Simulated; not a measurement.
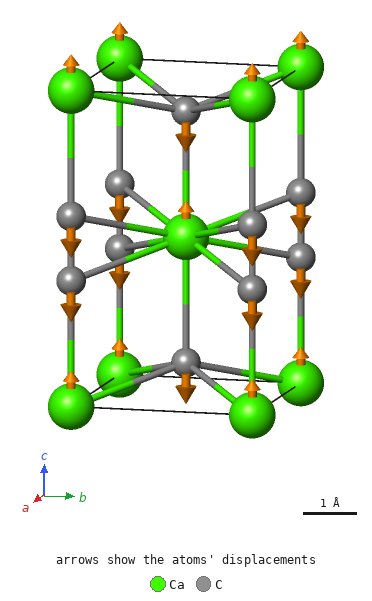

Phonons of solid CaC$_{2}$ relaxed at 12 GPa, space group I4/mmm (No. 139), at the zone centre. The optical levels lie at 332 (×2), 359 (×2), 396, 1916 cm⁻¹. One mode is drawn. The orange arrows are the displacements of the atoms (eigenvector over the root of the mass), of arbitrary overall length and sign. Style: ball-and-stick. Shown: the conventional cell (2 times the calculation's cell), slightly off an axis. Lengths and directions refer to the drawn axes.

Theory: DFT LDA, scalar-relativistic, plane waves, PAW. (plane-wave cutoff 420 eV; k-point mesh 10 × 10 × 10; occupations fixed; target pressure 12 GPa; no spin polarisation)

Frequencies are those without the non-analytic (LO–TO) term.

To which level does it belong?

Answer. The level at 396 cm⁻¹. This is the A₂u mode, optical level 3 of 4, counted from below, infrared-active by symmetry. The C sublattice moves against the Ca sublattice, along c; the kinetic energy is shared as C 63 %, Ca 37 %.

The LDA phonon run behind this needed 43 s on one thread (processor not recorded). The program was a development build.
